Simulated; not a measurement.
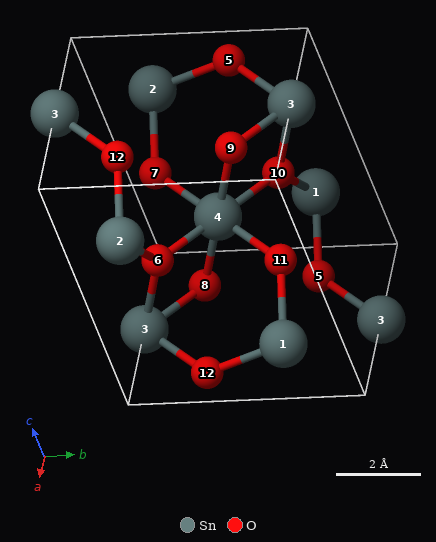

Fig. 1: The input geometry (ball-and-stick view of the cell of the calculation, seen at an oblique angle; atoms are numbered from 1 in the order of the input). An atom can appear more than once, as a periodic image.

## Band-structure calculation of SnO₂

System: SnO₂ (P4₂/mnm, 12 atoms in the cell).
Method: DFT PBE, scalar-relativistic, plane waves, PAW, no spin polarisation.

The structure comes from a database or a generator, so it may or may not be a known phase. Figures and captions count atoms from 1; the log counts them from 0 in places.

The input
```yaml
crystal:
  lattice:
    - [-3.2382539508, 3.413489471, 3.413520788]
    - [3.2382539508, -3.413489471, 3.413520788]
    - [3.2382539508, 3.413489471, -3.413520788]
  atoms:
    - { symbol: Sn, position: [0.9999994769, 0.7499994769, 0.25] }
    - { symbol: Sn, position: [5.231e-07, 0.2500005231, 0.75] }
    - { symbol: Sn, position: [0.5, 0.0, 0.0] }
    - { symbol: Sn, position: [0.5, 0.5, 0.5] }
    - { symbol: O, position: [0.1934204716, 0.6934207181, 2.465e-07] }
    - { symbol: O, position: [0.6934247751, 0.2500025464, 0.4434222287] }
    - { symbol: O, position: [0.1934204716, 0.1934202251, 0.4999997535] }
    - { symbol: O, position: [0.3065803177, 0.2500025464, 0.0565777713] }
    - { symbol: O, position: [0.6934196823, 0.7499974536, 0.9434222287] }
    - { symbol: O, position: [0.3065752249, 0.7499974536, 0.5565777713] }
    - { symbol: O, position: [0.8065795284, 0.8065797749, 0.5000002465] }
    - { symbol: O, position: [0.8065795284, 0.3065792819, 0.9999997535] }
basis:
  ecutwfc: 420
kpoints:
  mp_grid: { grid: [6, 6, 6] }
  band_path:
    path:
      - [[0.0, 0.0, 0.0], [0.0, -0.5, 0.5], [-0.5, -0.50000459, 0.50000459], [0.0, 0.0, 0.0], [-0.5, 0.5, 0.5], [-0.5, 0.0, 1.0], [-1.0, -4.59e-06, 1.00000459], [-0.5, 0.5, 0.5]]
      - [[0.0, -0.5, 0.5], [-0.5, 0.0, 1.0]]
      - [[-0.5, -0.50000459, 0.50000459], [-1.0, -4.59e-06, 1.00000459]]
    npoints: 10
hamiltonian:
  xc: pbe
scf:
  occupations: { method: gaussian, width: 0.02 }
  n_extra_bands: 30
output:
  forces: true
  stress: true
  eigenvalues: true
  populations: true
  dos: { projected: true, de: 0.02, nscf_kmesh: { grid: [9, 9, 9] } }
  bader: false
  write_density: true
  write_potential: true
  elf: true
  volumetric_format: npy
```

Command:
```bash
dft run input.yaml --threads 1 --pin off --max-ram 2560MiB --backend cpu --events-out ev --progress --plain --runs-dir out
```

The program's output
```
Warning: the atoms were moved onto the symmetric positions of the space group found under crystal.symmetry.tolerance 1.0e-5 (fractional; no operation is sought that the atoms, as they stand in a round, miss by more than twice it, and no atom is moved by as much as it), and the run uses the moved positions. Before a round's move an operation carried an atom to 3.48e-5 Å from where it should land, the largest such distance. Atom 5 (counting from 0) moved farthest, by 1.74e-5 Å; the longest move in fractions of the cell, of whichever atom, is 0.36 of the tolerance, in 1 round. To run the atoms as typed, lower crystal.symmetry.tolerance until the operations that they miss are no longer found, or set crystal.symmetry.detect: false (a key that needs symmetry detection or time reversal refuses this as the deck is read). The positions used, in the order of the run's atom list: position: [1.0, 0.75, 0.25]; position: [1.013750207097628e-17, 0.25, 0.75]; position: [0.5, 0.0, 0.0]; position: [0.5, 0.5, 0.5]; position: [0.1934204716, 0.6934204716000001, 1.4250852881520773e-17]; position: [0.6934222287, 0.25, 0.4434222287]; position: [0.1934204716, 0.19342047160000003, 0.5]; position: [0.3065777713, 0.25, 0.0565777713]; position: [0.6934222287, 0.75, 0.9434222287]; position: [0.3065777713, 0.75, 0.5565777713]; position: [0.8065795284, 0.8065795284, 0.5]; position: [0.8065795284, 0.30657952839999997, 1.0];
Warning: 16 symmetry operations that the atoms keep within the bar at which the run's group was sought (crystal.symmetry.tolerance 1.0e-5, or twice it) were not taken beside the 16 unitary ones that the detection took (of a slab, those that keep its plane). If the more symmetric cell is meant, write the vectors of crystal.lattice to more decimals, or, with the positions in fractional coordinates, give it by lengths and angles (which lays the cell in the standard orientation, to which the deck's other Cartesian keys then refer), with the lengths that are meant to be equal typed equal, the angles likewise, and each angle that the symmetry fixes typed at its exact value (of a frozen-density pass: in the run whose state it reads). The detection then takes those 16 too, where the atoms keep them as a group. The lattice (crystal.lattice as typed, or as saved on a frozen-density pass laid at its state's geometry) misses each of them by more than the tolerance, the farthest off changing a squared length by the fraction 1.8e-5. The run does not impose them: its cell is that one, or, where this deck is also told that its lattice was moved onto its group, that cell laid onto the operations that were taken. If the cell is strained on purpose, what lies past the tolerance is rightly left out.
scf.n_extra_bands = 30 over 52 filled bands (N_el = 104.0): the run solves 82 bands
Engine: dft, aarch64-unknown-linux-gnu
Pseudopotentials: kind: paw
Pseudopotential: Sn, paw, valence charge 14, recommended cutoff 420 eV (normal), Sn.paw
Pseudopotential: O, paw, valence charge 6, recommended cutoff 420 eV (normal), O.paw
Functional definition: PBE
  parameter kappa = 0.804
  parameter beta = 0.06672455060314922
  exchange = pbe_x(kappa = kappa, mu = beta*pi^2/3)
  correlation = pbe_c(beta = beta)
Crystal: 12 atoms, lattice volume = 150.929 Å³
Basis set: ecut = 420 eV, 2975 PW (Γ), exchange–correlation on 80×80×80 points (8 copies of the dense FFT grid, shifted against one another)
Bands: 82, of which v1, the nominal top of the filled ones, is band 52 counted from 1 (51 counted from 0)
Symmetry: 16 space group operations
Space group: Cmmm (ITA 65), of the structure as read, at distance tolerance 5.3e-5 Å
k-points: 46 of 216
Non-local potential: Sn, projectors of the file, l = 0: 2, l = 1: 2, l = 2: 2, l = 3: 2
Non-local potential: O, projectors of the file, l = 0: 2, l = 1: 2, l = 2: 1
PAW form: soft (Blöchl's): semilocal exchange-correlation on the pseudo side does not see the compensation charge
PAW one-centre angular grid: Sn, 590 points (default); XC on 64 Gauss nodes
PAW one-centre angular grid: O, 110 points (default); XC on 64 Gauss nodes
Initial density: superposition of atomic densities (neutral atoms: chi_scale 0, normalization atom), corrected by the library's trained network
Initial wavefunctions: pseudopotential atomic-orbital guess
Functional: x = pbe(κ = 0.804, μ = 0.2195149727645171), c = pbe(β = 0.06672455060314922)
SCF iter   1: F=—  HF=-28635.936508 eV  |F-HF|=—  |Δ(HF+E_count)|=         —  Δρ=1.29e-3  dr2=1.11e-3  ethr=1.77e-3  ⟨swp⟩=5.7  Hψ=15982  notcnv=0  defer=509
preconditioner: auto → Resta (q_TF=auto, 2.564 Å⁻¹)  ε∞=2.8  [insulator: Δε(μ)=0.682 eV  Ē_g=23.083 eV  σ=0.020 eV  W_gap=1.00  n_scr=42 (ndim 8)  ℏωp=30.8 eV  f_vac=0.038  D(μ)=0.00/eV (n_scr^D=0)  ε∞_Penn≈2.8]
SCF iter   2: F=—  HF=-28635.938206 eV  |F-HF|=—  |Δ(HF+E_count)|=   1.70e-3  Δρ=6.29e-4  dr2=2.28e-4  ethr=1.07e-6  ⟨swp⟩=2.5  Hψ=6993  notcnv=0  defer=986
SCF iter   3: F=—  HF=-28635.938701 eV  |F-HF|=—  |Δ(HF+E_count)|=   4.96e-4  Δρ=2.80e-4  dr2=6.39e-5  ethr=2.19e-7  ⟨swp⟩=2.8  Hψ=5067  notcnv=0  defer=986
SCF iter   4: F=—  HF=-28635.938878 eV  |F-HF|=—  |Δ(HF+E_count)|=   1.77e-4  Δρ=3.55e-5  dr2=1.62e-6  ethr=6.14e-8  ⟨swp⟩=2.0  Hψ=4107  notcnv=0  defer=986
SCF iter   5: F=—  HF=-28635.938881 eV  |F-HF|=—  |Δ(HF+E_count)|=   2.40e-6  Δρ=1.24e-5  dr2=1.62e-7  ethr=1.56e-9  ⟨swp⟩=2.0  Hψ=5025  notcnv=0  defer=986
SCF iter   6: F=-28635.938881 eV  HF=-28635.938881 eV  |F-HF|=2.33e-8  |Δ(HF+E_count)|=   9.12e-8  Δρ=7.35e-6  dr2=6.36e-8  ethr=9.62e-11  ⟨swp⟩=18.2  Hψ=31816  notcnv=0
SCF 1 converged in 6 iterations: F = -28635.938881 eV  dr2 = 6.36e-8
  greatest PAW one-centre occupation: 0.996 electrons in one spin orbital (limit 2), on the Sn atom at site 1 (counted from 0), in its partial waves of l = 2
NSCF: frozen V_eff on 93 k-points
NSCF: frozen V_eff on 125 k-points
SCF converged after 6 iterations
Free energy (F): -28635.938881 eV
Harris-Foulkes:  -28635.938881 eV  (|F-HF|=2.33e-8)
Internal energy: -28635.938881 eV  (E = F + TS)
E sigma→0 (E₀):  -28635.938881 eV
Fermi energy:    9.081507 eV
--- Per-component energies (eV) ---
  E_band       = -309.477948
  E_kinetic    = 2155.973208
  E_local      = -5927.176093  (includes V_loc(G=0)·N_el)
  E_nonlocal   = 267.672156
  E_hartree    = 3047.916283
  E_xc         = -2106.478094
  E_vxc        = -1123.306163  (∫ρ·V_xc dr)
  E_paw        = -17856.700387  (= ΣΔE_a)
  E_vpaw       = -1778.496876  (= ΣTr[D̂ρ^β])
  E_aug_tail   = 0.019727  (compensation charges beyond the density's cutoff)
  E_ewald      = -8217.165681
  E_smearing   = -0.000000  (= −TS)
  E_closure    = -0.000000  (closes the sum)
  Σ components = -28635.938881   (vs F -28635.938881, Δ=0.00e0)
--- Forces (eV/Å), atoms counted from 1 ---
  atom   1  Sn     0.00000000     0.00000000     0.00000000
  atom   2  Sn     0.00000000     0.00000000    -0.00000000
  atom   3  Sn     0.00000000     0.00000000    -0.00000000
  atom   4  Sn     0.00000000     0.00000000    -0.00000000
  atom   5  O     -0.00000000     0.00000000     0.00012643
  atom   6  O     -0.00000000    -0.00021177     0.00000000
  atom   7  O     -0.00000000     0.00000000     0.00012643
  atom   8  O      0.00000000     0.00021177     0.00000000
  atom   9  O     -0.00000000    -0.00021177     0.00000000
  atom  10  O      0.00000000     0.00021177     0.00000000
  atom  11  O      0.00000000    -0.00000000    -0.00012643
  atom  12  O      0.00000000    -0.00000000    -0.00012643
  max |Σ_I F_I| component: 6.91e-18 eV/Å
--- Stress (GPa, compression-positive) ---
       -0.004375       0.000000       0.000000
        0.000000       0.005781      -0.000000
        0.000000      -0.000000       0.001778
  P = ⅓ Tr σ = 0.0011 GPa (0.011 kbar)
--- Band table (eV; the first three rows and the last of 46) ---
  k-point 0: bands = ["-12.2976", "-12.0911", "-12.0911", "-11.6687", "-11.6687", "-11.6399", "-11.4399", "-11.4140", "-11.4139", "-11.3412", "-11.3149", "-11.3076", "-11.3076", "-11.2600", "-11.2599", "-11.2460", "-11.2172", "-11.2171", "-11.2140", "-11.2139", "-9.9093", "-8.1986", "-8.1986", "-8.1971", "-8.1970", "-6.9851", "-6.9851", "-6.6819", "0.7837", "1.0076", "1.0076", "3.9723", "3.9723", "4.8498", "4.8498", "4.9716", "5.8407", "6.2359", "6.2359", "6.3163", "6.3164", "6.7620", "6.7744", "7.4919", "7.4919", "7.8271", "7.8272", "7.9638", "7.9638", "8.0055", "8.0055", "8.7414", "9.4216", "13.1050", "13.1052", "14.4456", "14.8205", "14.8205", "17.3674", "17.3676", "18.8830", "18.9670", "19.3185", "19.3185", "19.3625", "19.3625", "20.2357", "20.2360", "20.9831", "21.0267", "21.5831", "21.5832", "23.1789", "23.7395", "23.7397", "24.0303", "24.0305", "25.2248", "25.9317", "25.9318", "27.3101", "27.4255"]
  k-point 1: bands = ["-12.2506", "-12.1059", "-12.0539", "-11.6901", "-11.6324", "-11.6153", "-11.4752", "-11.4698", "-11.4260", "-11.3509", "-11.3101", "-11.3037", "-11.3028", "-11.2615", "-11.2600", "-11.2480", "-11.2371", "-11.2355", "-11.2228", "-11.2220", "-9.8291", "-8.3221", "-8.2050", "-8.1237", "-8.1104", "-7.0646", "-6.9844", "-6.7445", "0.8759", "1.1678", "1.2604", "4.1520", "4.1555", "4.5805", "4.9129", "5.0515", "5.2453", "5.9461", "6.1204", "6.1260", "6.2542", "6.8415", "7.0598", "7.2264", "7.2781", "7.7763", "7.7931", "7.8355", "7.9307", "7.9648", "8.0228", "8.6387", "10.2467", "13.2440", "13.3210", "14.4547", "15.1978", "15.2022", "17.2191", "17.5264", "18.3282", "18.9626", "19.2040", "19.3664", "19.6267", "19.6519", "20.1406", "20.2428", "20.9026", "20.9992", "21.3764", "21.5851", "22.8870", "23.0781", "23.5036", "23.5055", "24.6891", "25.0144", "26.0707", "26.0755", "26.2202", "26.2400"]
  k-point 2: bands = ["-12.1329", "-12.0941", "-11.9478", "-11.7574", "-11.7208", "-11.6137", "-11.5289", "-11.5211", "-11.3939", "-11.3499", "-11.3076", "-11.2979", "-11.2901", "-11.2862", "-11.2670", "-11.2668", "-11.2586", "-11.2538", "-11.2399", "-11.2395", "-9.5783", "-8.6937", "-8.1603", "-8.0183", "-7.8788", "-7.2806", "-6.9656", "-6.8689", "1.1597", "1.4939", "1.9382", "3.8424", "4.3514", "4.6550", "4.6672", "4.9713", "5.1121", "5.3050", "5.8165", "6.0035", "6.1071", "6.5130", "6.8199", "7.2035", "7.4807", "7.4926", "7.6549", "7.7443", "7.9050", "7.9967", "8.0846", "8.4457", "11.5846", "13.3310", "13.8610", "14.5106", "16.0696", "16.1159", "17.0198", "17.6751", "17.8067", "18.1891", "19.0900", "19.3218", "19.7858", "19.8662", "20.2354", "20.6658", "20.8127", "20.9384", "21.0155", "21.3384", "22.0888", "22.5149", "22.9345", "23.3161", "23.8708", "24.7904", "25.2134", "26.0424", "26.3546", "26.4729"]
  k-point 45: bands = ["-12.0811", "-12.0810", "-12.0573", "-12.0572", "-11.6551", "-11.6550", "-11.4169", "-11.4168", "-11.4159", "-11.4158", "-11.3058", "-11.3057", "-11.2747", "-11.2746", "-11.2648", "-11.2647", "-11.2223", "-11.2222", "-11.2131", "-11.2130", "-8.3468", "-8.3468", "-8.3020", "-8.3020", "-8.3012", "-8.3010", "-6.9153", "-6.9153", "1.7075", "1.7075", "3.2305", "3.2305", "4.6778", "4.6778", "5.0070", "5.0070", "5.0451", "5.0452", "5.8427", "5.8428", "6.1755", "6.1755", "6.8765", "6.8765", "7.2199", "7.2199", "7.4213", "7.4213", "7.5623", "7.5623", "7.8898", "7.8898", "13.0242", "13.0244", "14.3398", "14.3400", "15.9055", "15.9056", "18.1144", "18.1144", "19.0607", "19.0608", "19.1975", "19.1979", "19.2343", "19.2347", "20.8816", "20.8817", "21.0947", "21.0948", "21.2631", "21.2632", "21.9626", "21.9627", "22.2230", "22.2230", "23.0218", "23.0219", "25.6942", "25.6944", "26.3713", "26.3714"]
--- Löwdin populations: 12 sites ---
  site symbol       q [e]
     0     Sn     12.2819
     1     Sn     12.2819
     2     Sn     12.2819
     3     Sn     12.2819
     4      O      6.7953
     5      O      6.7953
     6      O      6.7953
     7      O      6.7953
     8      O      6.7953
     9      O      6.7953
    10      O      6.7953
    11      O      6.7953
  spilling = 0.004903 (of n_electrons = 104.000000)
```

File populations.tsv
```
# site	symbol	l	j	q
# orbitals = lowdin
# n_electrons = 104.000000
# spilling = 0.004903
0	Sn	0_5S	-	0.894431
0	Sn	1_5P	-	1.393816
0	Sn	2_4D	-	9.993605
1	Sn	0_5S	-	0.894431
1	Sn	1_5P	-	1.393816
1	Sn	2_4D	-	9.993605
2	Sn	0_5S	-	0.894443
2	Sn	1_5P	-	1.393819
2	Sn	2_4D	-	9.993605
3	Sn	0_5S	-	0.894443
3	Sn	1_5P	-	1.393819
3	Sn	2_4D	-	9.993605
4	O	0_2S	-	1.732259
4	O	1_2P	-	5.063089
5	O	0_2S	-	1.732251
5	O	1_2P	-	5.063058
6	O	0_2S	-	1.732259
6	O	1_2P	-	5.063089
7	O	0_2S	-	1.732251
7	O	1_2P	-	5.063058
8	O	0_2S	-	1.732251
8	O	1_2P	-	5.063058
9	O	0_2S	-	1.732251
9	O	1_2P	-	5.063058
10	O	0_2S	-	1.732259
10	O	1_2P	-	5.063089
11	O	0_2S	-	1.732259
11	O	1_2P	-	5.063089
```

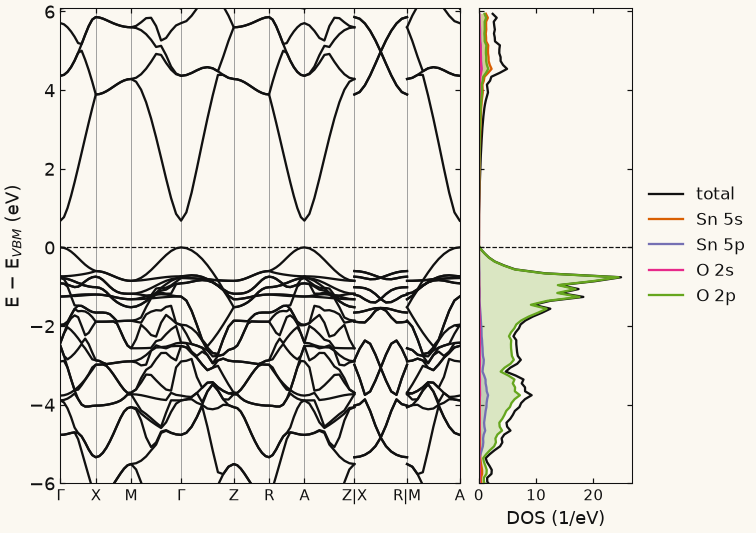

Fig. 2: Band structure along Γ–X–M–Γ–Z–R–A–Z|X–R|M–A and density of states (projected on Löwdin-orthogonalised atomic shells), with energies from the valence-band top. There is a gap of 0.68 eV on this path, direct, at Γ.

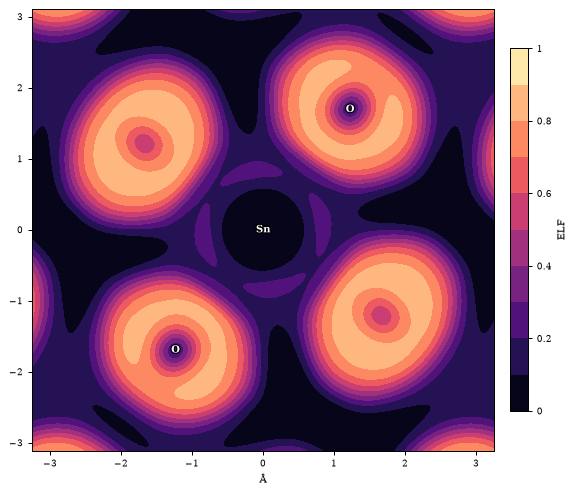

Fig. 3: ELF on the (001) plane of the calculation cell. Atoms in the plane: Sn and O. Sn–O (2.09 Å): the ELF is about 0.25 at the midpoint. The plotted fields are those of the smooth pseudo-waves, so they aren't physical inside the PAW spheres.

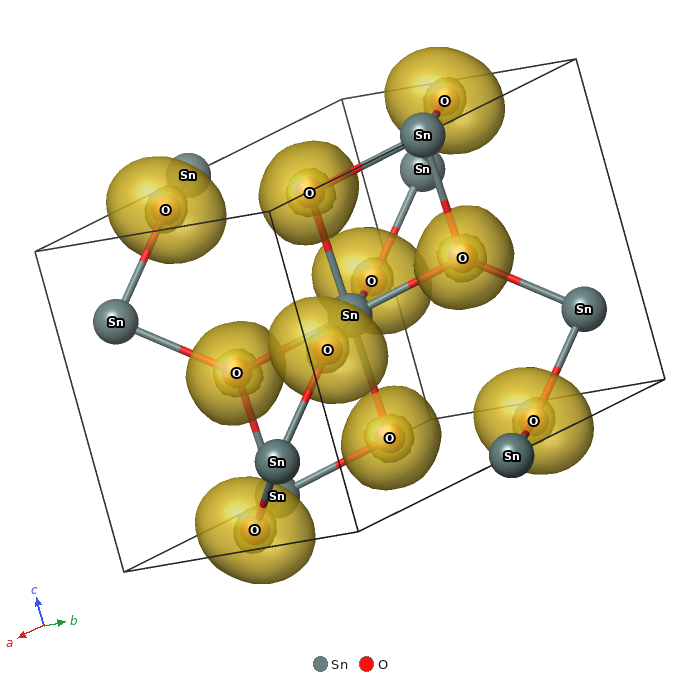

Fig. 4: Isosurface of the ELF at 0.7 (yellow), seen at an oblique angle. Core shells and regions of very low density are left out. Sticks mark near contacts. The outline is the calculation cell. Profiles from the grid: Sn–O (2.09 Å): the ELF is about 0.25 at the midpoint.

Key numbers

- outcome: converged
- space group (tolerance 0.01 Å): P4₂/mnm (136)
- electrons treated: 104
- free energy: −28635.9389 eV
- Fermi energy: 9.082 eV
- gap on the k-point mesh: 0.68 eV
- gap on the band path: 0.68 eV
- pressure: 0.00 GPa
- largest force (length of the vector): under 0.001 eV/Å
- hardware: 1 thread of Arm Neoverse V2, 24 GiB of memory available, shared host
- wall time: 2.4 min
- peak memory: 1 GiB

Warnings of the run: near-symmetries of the structure were not used; the structure was made exactly symmetric.
